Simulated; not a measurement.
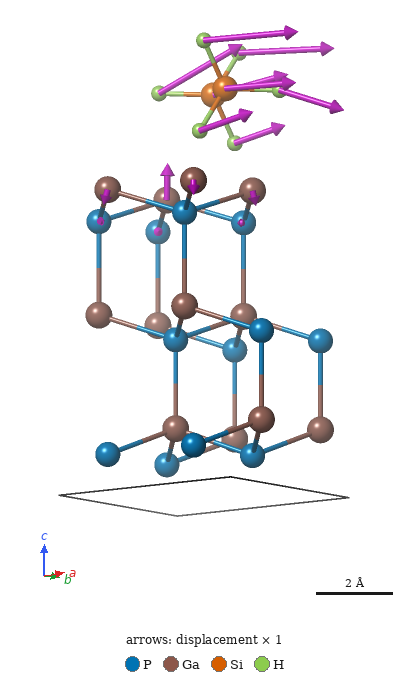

This is a constrained relaxation of a slab of composition Ga$_{6}$SiP$_{6}$H$_{3}$ (cut from the F-43m phase). The starting structure is drawn; purple arrows show the displacements, at their true length.

Style: ball-and-stick. Shown: the cell of the calculation, outlined in the plane, without the vacuum (origin shifted), from a free direction.

Case: 1 Si2H6 a cell, flat, over a hollow Ga-P site. The slab is the (1 1 1) face of GaP with Si2H6 on it. 12 atoms are held fixed.

Computed with DFT PBE+D3(BJ), scalar-relativistic, plane waves, PAW.

The input:
```yaml
crystal:
  lattice:
    - [7.701573418, 0.0, 0.0]
    - [-3.850786709, 6.6697582291, 0.0]
    - [0.0, 0.0, 27.539446909]
  atoms:
    - { symbol: P, position: [0.5, 0.0, 0.290492399] }
    - { symbol: P, position: [0.5, 0.5, 0.290492399] }
    - { symbol: P, position: [0.0, 0.0, 0.290492399] }
    - { symbol: P, position: [0.0, 0.5, 0.290492399] }
    - { symbol: Ga, position: [0.1666666667, 0.8333333333, 0.3190346768] }
    - { symbol: Ga, position: [0.1666666667, 0.3333333333, 0.3190346768] }
    - { symbol: Ga, position: [0.6666666667, 0.8333333333, 0.3190346768] }
    - { symbol: Ga, position: [0.6666666667, 0.3333333333, 0.3190346768] }
    - { symbol: P, position: [0.6666666667, 0.8333333333, 0.4046615104] }
    - { symbol: P, position: [0.6666666667, 0.3333333333, 0.4046615104] }
    - { symbol: P, position: [0.1666666667, 0.8333333333, 0.4046615104] }
    - { symbol: P, position: [0.1666666667, 0.3333333333, 0.4046615104] }
    - { symbol: Ga, position: [0.3333333333, 0.6666666667, 0.4309556841] }
    - { symbol: Ga, position: [0.3333333333, 0.1666666667, 0.4309556841] }
    - { symbol: Ga, position: [0.8333333333, 0.6666666667, 0.4309556841] }
    - { symbol: Ga, position: [0.8333333333, 0.1666666667, 0.4309556841] }
    - { symbol: P, position: [0.8333333333, 0.6666666667, 0.5210459956] }
    - { symbol: P, position: [0.8333333333, 0.1666666667, 0.5210459956] }
    - { symbol: P, position: [0.3333333333, 0.6666666667, 0.5210459956] }
    - { symbol: P, position: [0.3333333333, 0.1666666667, 0.5210459956] }
    - { symbol: Ga, position: [0.5, 0.5, 0.5455695638] }
    - { symbol: Ga, position: [0.5, 0.0, 0.5455695638] }
    - { symbol: Ga, position: [0.0, 0.5, 0.5455695638] }
    - { symbol: Ga, position: [0.0, 0.0, 0.5455695638] }
    - { symbol: Si, position: [0.6244499902, 0.7147395924, 0.6487887755] }
    - { symbol: Si, position: [0.801362975, 0.5569927454, 0.6487887755] }
    - { symbol: H, position: [0.6811718497, 0.8483959596, 0.6911570919] }
    - { symbol: H, position: [0.4094044236, 0.5660644109, 0.6511744443] }
    - { symbol: H, position: [0.6666666667, 0.8333333333, 0.6040311591] }
    - { symbol: H, position: [1.0164085416, 0.7056679269, 0.6463994755] }
    - { symbol: H, position: [0.7446550911, 0.4233386642, 0.6064204591] }
    - { symbol: H, position: [0.7591462985, 0.4383990044, 0.6935427607] }
basis:
  ecutwfc: 420
kpoints:
  mp_grid: { grid: [3, 3, 1] }
hamiltonian:
  xc: pbe
  dispersion: d3bj
scf:
  occupations: { method: gaussian, width: 0.05 }
output:
  forces: true
  eigenvalues: true
  write_density: true
  write_potential: true
  elf: true
  volumetric_format: npy
relax:
  adjacent_minimum: "off"
  f_tol: 0.04
  max_steps: 100
  constraints: [{ sites: [0, 1, 2, 3, 4, 5, 6, 7, 8, 9, 10, 11] }]
efield:
  axis: 3
  dipole_correction: true
  ramp_width: 0.04
```

Launched with:
```bash
dft run input.yaml --threads 4 --pin off --max-ram 10240MiB --backend cpu --events-out ev --progress --plain --runs-dir out
```

Question: What happened in the run?

Answer: The largest moves, 2.68 Å, are those of H27 and H32. H32 goes within the plane. By element the largest moves are H 2.68 Å, Si 2.15 Å, Ga 0.99 Å, P 0.20 Å. The lattice vectors keep their values. Near-neighbour distances that change, for instance: P17–Ga21 2.324 → 2.608 Å, Si25–Si26 2.233 → 2.346 Å, Si26–H31 1.470 → 1.506 Å, P17–Ga24 2.324 → 2.294 Å. Bond angles that change, for instance: P19–Ga21–P20 111.9° → 84.4°, P17–Ga21–P19 111.9° → 84.6°, Ga15–P17–Ga21 106.9° → 133.7°. After 25 accepted moves (27 points after the start) the energy has fallen by 0.868 eV per cell of the calculation. Largest force component: 0.67 eV/Å at the start, 0.025 eV/Å at the end. The line search rejected the trial step at point 21 of the run, counted from 0. 1 step only repeated the SCF at the same geometry.

Limits of the set-up: the periodic images lie only 7.7 Å apart, so the values are limited by the cell's size.

Timing: the PBE+D3(BJ) relaxation behind this (32 atoms in its input) needed 24 min (wall time) on 4 threads of Arm Neoverse V2, with a peak memory of 4.3 GiB. The host was shared with other jobs. The program was a development build.
